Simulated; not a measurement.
## Two runs on ZrO$_{2}$

System: ZrO$_{2}$ (P4₂/nmc, 6 atoms in the cell).
Method of run A: independent-particle optics of PBE bands, plane waves, PAW, no spin polarisation.

The structure derives from an entry of the Crystallography Open Database. The geometry comes from this level: r2SCAN. Text and figures count atoms from 1; the logs count them from 0 in places.

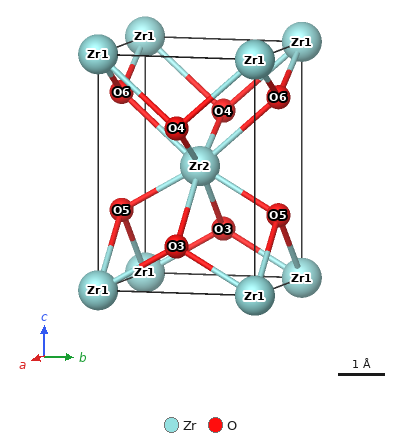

Figure 1. The input geometry (ball-and-stick view of the cell of the calculation, seen slightly off an axis; atoms are numbered from 1 in the order of the input).

### Input file, run A
```yaml
crystal:
  lattice:
    - [3.6010266441, 0.0, 0.0]
    - [0.0, 3.6010266441, 0.0]
    - [0.0, 0.0, 5.227183835]
  atoms:
    - { symbol: Zr, position: [0.0, 0.0, 0.0] }
    - { symbol: Zr, position: [0.5, 0.5, 0.5] }
    - { symbol: O, position: [0.0, 0.5, 0.1969684499] }
    - { symbol: O, position: [0.0, 0.5, 0.6969684499] }
    - { symbol: O, position: [0.5, 0.0, 0.3030315501] }
    - { symbol: O, position: [0.5, 0.0, 0.8030315501] }
kpoints:
  mp_grid: { grid: [6, 6, 4] }
hamiltonian:
  xc: pbe
scf:
  occupations: { method: fixed }
output:
  optics:
    e_range: [0, 18]
    de: 0.05
    sigma: 0.1
    bands: { spectra_wanted_up_to: 18 }
  write_density: true
  write_potential: true
  elf: true
  volumetric_format: npy
```

Command:
```bash
dft run input.yaml --threads 4 --pin off --max-ram 5529MiB --backend cpu --events-out ev --progress --plain --runs-dir out
```

Hardware: 4 threads of Intel Xeon @ 2.50GHz (Skylake/Cascade Lake), 192 GiB of memory available, shared host.

### Output, shortened to warnings, some set-up lines, iterations and results (run A)
```
Basis set: ecut = 420 eV, 1297 PW (Γ)
Symmetry: 16 space group operations
k-points: 30 of 144
Initial density: superposition of atomic densities (neutral atoms: chi_scale 0, normalization atom), corrected by the library's trained network
[...]
SCF iter   1: F=—  HF=-10647.830070 eV  |F-HF|=—  |Δ(HF+E_count)|=         —  Δρ=3.22e-3  dr2=1.57e-3  ethr=1.77e-3  ⟨swp⟩=3.8  Hψ=3326  notcnv=0  defer=67
SCF iter   2: F=—  HF=-10647.830038 eV  |F-HF|=—  |Δ(HF+E_count)|=   3.25e-5  Δρ=1.66e-3  dr2=4.35e-4  ethr=3.27e-6  ⟨swp⟩=2.0  Hψ=1920  notcnv=0  defer=120
SCF iter   3: F=—  HF=-10647.830304 eV  |F-HF|=—  |Δ(HF+E_count)|=   2.66e-4  Δρ=3.49e-4  dr2=5.34e-5  ethr=9.06e-7  ⟨swp⟩=2.0  Hψ=1380  notcnv=0  defer=120
SCF iter   4: F=—  HF=-10647.830298 eV  |F-HF|=—  |Δ(HF+E_count)|=   5.88e-6  Δρ=8.41e-5  dr2=2.53e-6  ethr=1.11e-7  ⟨swp⟩=2.0  Hψ=1320  notcnv=0  defer=60
SCF iter   5: F=—  HF=-10647.830299 eV  |F-HF|=—  |Δ(HF+E_count)|=   1.01e-6  Δρ=1.72e-5  dr2=1.02e-7  ethr=5.27e-9  ⟨swp⟩=2.5  Hψ=1438  notcnv=0  defer=60
SCF iter   6: F=—  HF=-10647.830299 eV  |F-HF|=—  |Δ(HF+E_count)|=   1.07e-7  Δρ=6.45e-6  dr2=1.59e-8  ethr=2.12e-10  ⟨swp⟩=2.3  Hψ=1383  notcnv=0  defer=60
SCF iter   7: F=—  HF=-10647.830299 eV  |F-HF|=—  |Δ(HF+E_count)|=   1.79e-8  Δρ=9.46e-7  dr2=6.78e-10  ethr=3.32e-11  ⟨swp⟩=2.1  Hψ=1228  notcnv=0  defer=60
SCF iter   8: F=—  HF=-10647.830299 eV  |F-HF|=—  |Δ(HF+E_count)|=   1.03e-9  Δρ=4.49e-7  dr2=3.77e-11  ethr=1.41e-12  ⟨swp⟩=2.1  Hψ=1304  notcnv=0  defer=60
SCF iter   9: F=-10647.830299 eV  HF=-10647.830299 eV  |F-HF|=3.64e-12  |Δ(HF+E_count)|=  6.18e-11  Δρ=5.82e-8  dr2=6.51e-13  ethr=1.00e-12  ⟨swp⟩=8.6  Hψ=2818  notcnv=0
SCF 1 converged in 9 iterations: F = -10647.830299 eV  dr2 = 6.51e-13
NSCF: frozen V_eff on 30 k-points
Optics k sum: 0 of 30 k-points
Optics k sum: 2 of 30 k-points
Optics k sum: 3 of 30 k-points
Optics k sum: 5 of 30 k-points
Optics k sum: 6 of 30 k-points
Optics k sum: 8 of 30 k-points
Optics k sum: 9 of 30 k-points
Optics k sum: 11 of 30 k-points
Optics k sum: 12 of 30 k-points
Optics k sum: 14 of 30 k-points
Optics k sum: 15 of 30 k-points
Optics k sum: 17 of 30 k-points
Optics k sum: 18 of 30 k-points
Optics k sum: 20 of 30 k-points
Optics k sum: 21 of 30 k-points
Optics k sum: 23 of 30 k-points
Optics k sum: 24 of 30 k-points
Optics k sum: 26 of 30 k-points
Optics k sum: 27 of 30 k-points
Optics k sum: 29 of 30 k-points
Optics k sum: 30 of 30 k-points
Optics k sum: 0 of 30 k-points
Optics k sum: 2 of 30 k-points
Optics k sum: 3 of 30 k-points
Optics k sum: 5 of 30 k-points
Optics k sum: 6 of 30 k-points
Optics k sum: 8 of 30 k-points
Optics k sum: 9 of 30 k-points
Optics k sum: 11 of 30 k-points
Optics k sum: 12 of 30 k-points
Optics k sum: 14 of 30 k-points
Optics k sum: 15 of 30 k-points
Optics k sum: 17 of 30 k-points
Optics k sum: 18 of 30 k-points
Optics k sum: 20 of 30 k-points
Optics k sum: 21 of 30 k-points
Optics k sum: 23 of 30 k-points
Optics k sum: 24 of 30 k-points
Optics k sum: 26 of 30 k-points
Optics k sum: 27 of 30 k-points
Optics k sum: 29 of 30 k-points
Optics k sum: 30 of 30 k-points
[...]
```

Run B used a changed input.

### The two runs side by side

```csv
quantity,run A,run B
outcome,converged,converged
free energy per atom (eV),−1774.6384,−1779.3826
gap on the mesh (eV),4.08,4.62
SCF iterations,9,9
irreducible k-points,30,30
plane waves at Γ,1297,1739
wall time (shared host),23 s,29 s
```

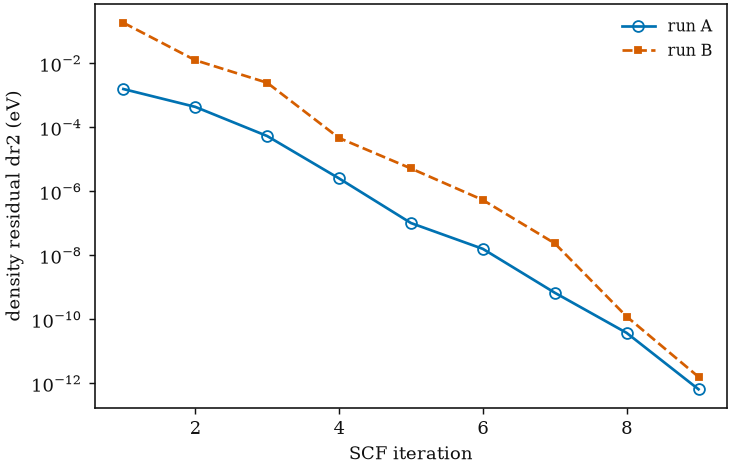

Figure 2. Convergence of the two runs: density residual dr2 against the SCF iteration. Run A takes 9 iterations in all, and run B takes 9.

What was changed in the input?

The change (lines with − go, lines with + come):
```diff
-  xc: pbe
+  xc: r2scan
```

The total energies belong to different methods, so their difference says nothing on which is more stable or more accurate. The gap on the mesh goes from 4.08 to 4.62 eV. The functional changes from PBE to r2SCAN. The number of SCF iterations is the same. The default cutoff goes from 420 to 500 eV with the change. The plane waves at Γ go from 1297 to 1739.

### Output, shortened to warnings, some set-up lines, iterations and results (run B)
```
Basis set: ecut = 500 eV, 1739 PW (Γ), exchange–correlation on 108×108×160 points (64 copies of the dense FFT grid, shifted against one another)
Symmetry: 16 space group operations
k-points: 30 of 144
Initial density: superposition of atomic densities (neutral atoms: chi_scale 0, normalization atom), corrected by the library's trained network
[...]
SCF iter   1: F=—  HF=-10676.174462 eV  |F-HF|=—  |Δ(HF+E_count)|=         —  Δρ=1.52e-2  dr2=1.85e-1  dr2_τ=3.82e-1  ethr=1.77e-3  ⟨swp⟩=4.4  Hψ=3369  notcnv=0  defer=72
SCF iter   2: F=—  HF=-10676.295992 eV  |F-HF|=—  |Δ(HF+E_count)|=   1.22e-1  Δρ=6.61e-3  dr2=1.25e-2  dr2_τ=6.74e-3  ethr=3.85e-4  ⟨swp⟩=2.0  Hψ=1681  notcnv=0  defer=105
SCF iter   3: F=—  HF=-10676.295751 eV  |F-HF|=—  |Δ(HF+E_count)|=   2.40e-4  Δρ=2.78e-3  dr2=2.47e-3  dr2_τ=3.52e-4  ethr=2.60e-5  ⟨swp⟩=2.1  Hψ=1605  notcnv=0  defer=120
SCF iter   4: F=—  HF=-10676.295800 eV  |F-HF|=—  |Δ(HF+E_count)|=   4.88e-5  Δρ=4.00e-4  dr2=4.64e-5  dr2_τ=1.13e-5  ethr=5.14e-6  ⟨swp⟩=2.0  Hψ=1547  notcnv=0  defer=120
SCF iter   5: F=—  HF=-10676.295826 eV  |F-HF|=—  |Δ(HF+E_count)|=   2.60e-5  Δρ=9.19e-5  dr2=5.18e-6  dr2_τ=4.31e-7  ethr=9.66e-8  ⟨swp⟩=2.1  Hψ=1547  notcnv=0  defer=60
SCF iter   6: F=—  HF=-10676.295823 eV  |F-HF|=—  |Δ(HF+E_count)|=   2.78e-6  Δρ=2.72e-5  dr2=5.36e-7  dr2_τ=3.91e-8  ethr=1.08e-8  ⟨swp⟩=2.0  Hψ=1320  notcnv=0  defer=60
SCF iter   7: F=—  HF=-10676.295824 eV  |F-HF|=—  |Δ(HF+E_count)|=   9.58e-7  Δρ=5.69e-6  dr2=2.37e-8  dr2_τ=5.15e-10  ethr=1.12e-9  ⟨swp⟩=2.0  Hψ=1193  notcnv=0  defer=60
SCF iter   8: F=—  HF=-10676.295824 eV  |F-HF|=—  |Δ(HF+E_count)|=   2.42e-9  Δρ=4.04e-7  dr2=1.22e-10  dr2_τ=1.80e-11  ethr=4.94e-11  ⟨swp⟩=2.0  Hψ=1327  notcnv=0  defer=60
SCF iter   9: F=-10676.295824 eV  HF=-10676.295824 eV  |F-HF|=3.64e-12  |Δ(HF+E_count)|=  4.55e-11  Δρ=5.32e-8  dr2=1.59e-12  dr2_τ=1.64e-13  ethr=1.00e-12  ⟨swp⟩=8.9  …
SCF 1 converged in 9 iterations: F = -10676.295824 eV  dr2 = 1.59e-12
NSCF: frozen V_eff on 30 k-points
Optics k sum: 0 of 30 k-points
Optics k sum: 2 of 30 k-points
Optics k sum: 3 of 30 k-points
Optics k sum: 5 of 30 k-points
Optics k sum: 6 of 30 k-points
Optics k sum: 8 of 30 k-points
Optics k sum: 9 of 30 k-points
Optics k sum: 11 of 30 k-points
Optics k sum: 12 of 30 k-points
Optics k sum: 14 of 30 k-points
Optics k sum: 15 of 30 k-points
Optics k sum: 17 of 30 k-points
Optics k sum: 18 of 30 k-points
Optics k sum: 20 of 30 k-points
Optics k sum: 21 of 30 k-points
Optics k sum: 23 of 30 k-points
Optics k sum: 24 of 30 k-points
Optics k sum: 26 of 30 k-points
Optics k sum: 27 of 30 k-points
Optics k sum: 29 of 30 k-points
Optics k sum: 30 of 30 k-points
Optics k sum: 0 of 30 k-points
Optics k sum: 2 of 30 k-points
Optics k sum: 3 of 30 k-points
Optics k sum: 5 of 30 k-points
Optics k sum: 6 of 30 k-points
Optics k sum: 8 of 30 k-points
Optics k sum: 9 of 30 k-points
Optics k sum: 11 of 30 k-points
Optics k sum: 12 of 30 k-points
Optics k sum: 14 of 30 k-points
Optics k sum: 15 of 30 k-points
Optics k sum: 17 of 30 k-points
Optics k sum: 18 of 30 k-points
Optics k sum: 20 of 30 k-points
Optics k sum: 21 of 30 k-points
Optics k sum: 23 of 30 k-points
Optics k sum: 24 of 30 k-points
Optics k sum: 26 of 30 k-points
Optics k sum: 27 of 30 k-points
Optics k sum: 29 of 30 k-points
Optics k sum: 30 of 30 k-points
[...]
```
